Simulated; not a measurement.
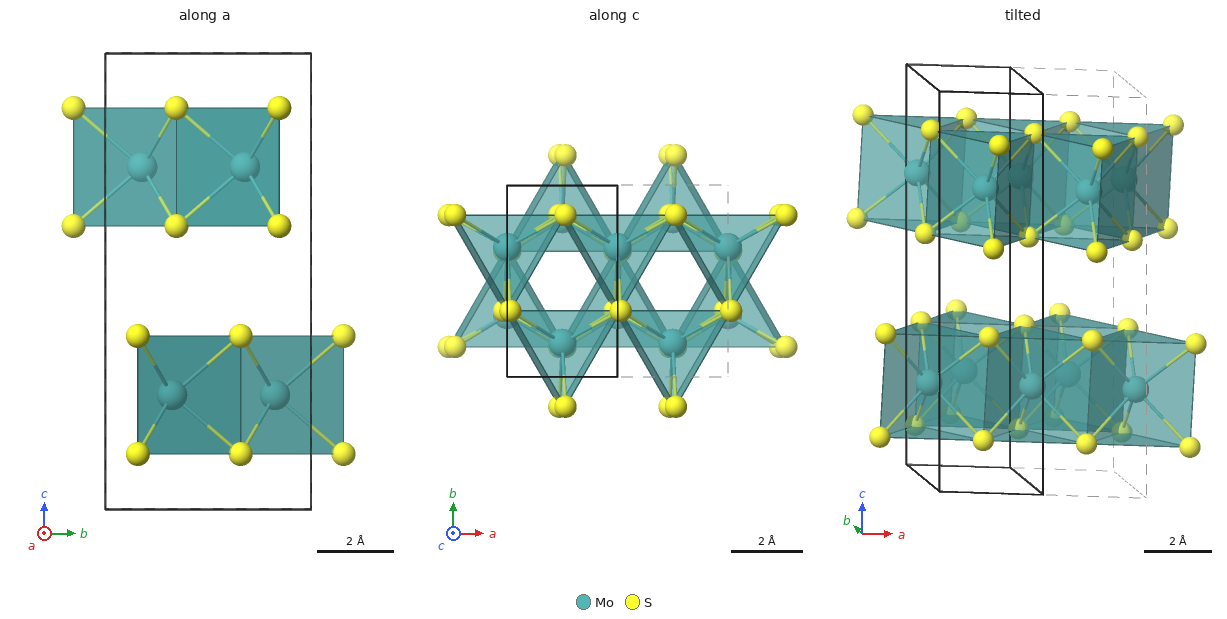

Crystal structure, polyhedral style, seen along the a axis, along the c axis and slightly off an axis. 2×1×1 cells are drawn; the solid outline is the conventional unit cell. Some neighbours outside the box are added. Cell: a = 3.149 Å, b = 5.455 Å, c = 12.114 Å, α = 90.00°, β = 93.43°, γ = 90.00°.

What structure is drawn here?

- The material is MoS₂.
- It belongs to space group C2/c (No. 15) and has a base-centred monoclinic lattice.
- There are 12 atoms in the cell: 4 Mo, 8 S.
- The polyhedra are MoS6 trigonal prisms; they share edges.
- Mo bonds to six S in a trigonal prismatic arrangement at about 2.4 Å. S is linked to three Mo in a trigonal pyramidal arrangement at about 2.4 Å. Some metal-metal contacts may not be counted.
- The contacts within bonding distance build MoS2 layers parallel to (001).

It goes back to a structure listed in the Materials Project. Later steps of the study changed the cell or its atoms. The atoms were relaxed in a fixed cell with DFT PBE+D3(BJ), scalar-relativistic, plane waves, PAW.

A run of the PBE+D3(BJ) relaxation behind this (6 atoms in its input) took 2.2 min of wall time on one thread of Intel Xeon Platinum 8488C (Sapphire Rapids), with a peak memory of 0.92 GiB. The host was shared with other jobs. The program was a development build.
